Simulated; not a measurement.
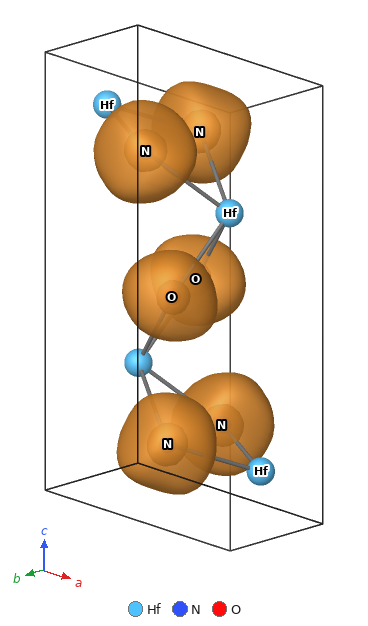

*Hf2N2O. Isosurface of the ELF at 0.65 (orange), seen at an oblique angle. Only the valence region is drawn (cores and ρ < 0.01 e/Å³ removed). Sticks mark near contacts.*

Space group P2₁/m; a cell that goes back to a database of computed crystals (as listed there, or changed since), not necessarily the ambient phase.

Level of theory: DFT PBEsol, scalar-relativistic, plane waves, PAW.

In a PAW calculation such maps are meaningful between the atoms, not at the nuclei.

Identify the bonds, lone pairs and shells in this picture.

Answer. The ELF exceeds this value in four regions wrapped around N (the valence shell of each) and two regions wrapped around O (the valence shell of each), counted in one cell of 10 atoms. Regions shared between cells count once. Along the contacts the grid gives the following. Hf–O (2.00 Å): the ELF peaks at about 0.80 in the valence shell of O, 0.6 Å from its nucleus, and drops to about 0.20 between the two atoms; no localised pair shows between them. Hf–N (2.09 Å): the ELF peaks at about 0.80 in the valence shell of N, 0.6 Å from its nucleus, and drops to about 0.25 between the two atoms; no localised pair shows between them.

Does the calculation make it a metal, or give it a gap?

Answer. It is gapped, with a Kohn–Sham gap of 1.1 eV at the computed k-points (the band edges may lie off the mesh, which would make the gap smaller).

Timing: a run of the PBEsol cell relaxation behind this (10 atoms in its input) needed 5.4 min (wall time) on 2 threads of Intel Xeon Platinum 8488C (Sapphire Rapids), with a peak memory of 0.85 GiB. The command was `dft run input.yaml --threads 2 --pin off --max-ram 5120MiB --backend cpu --events-out ev --progress --plain --runs-dir out`. The host was shared with other jobs. The program was a development build.
